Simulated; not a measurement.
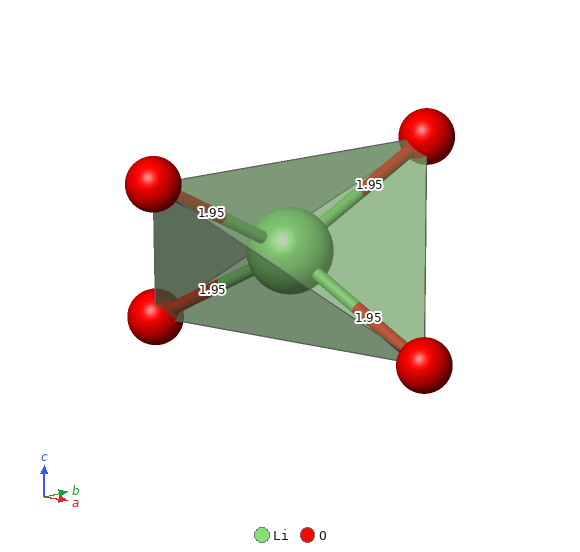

Coordination of Li in LiHO (P4/nmm); bond lengths in Å. Shape measures S are computed against regular polyhedra or, for capped shapes, the nearer of the equal-edge and equal-bond forms. Source: the end point of a relaxation with the program, DFT PBE+D3(BJ), scalar-relativistic, plane waves, PAW.

**What geometry does the central atom have?**

LiO4: a clearly distorted tetrahedron (coordination number 4, S = 2.82; next best see-saw, S = 5.4).

**Estimate τ4 from the two largest angles.**

The largest angles are 128.8° and 128.8°, so τ4 = 0.73 (1 for a tetrahedron, 0 for a square plane).

**Does the central atom sit at the centroid of its ligands?**

Yes, to within 0.01 Å; the site symmetry is -4m2.

Run time: the PBE+D3(BJ) cell relaxation behind this (6 atoms in its input) took 7.3 s of wall time on one thread (processor not recorded). The program was a development build.
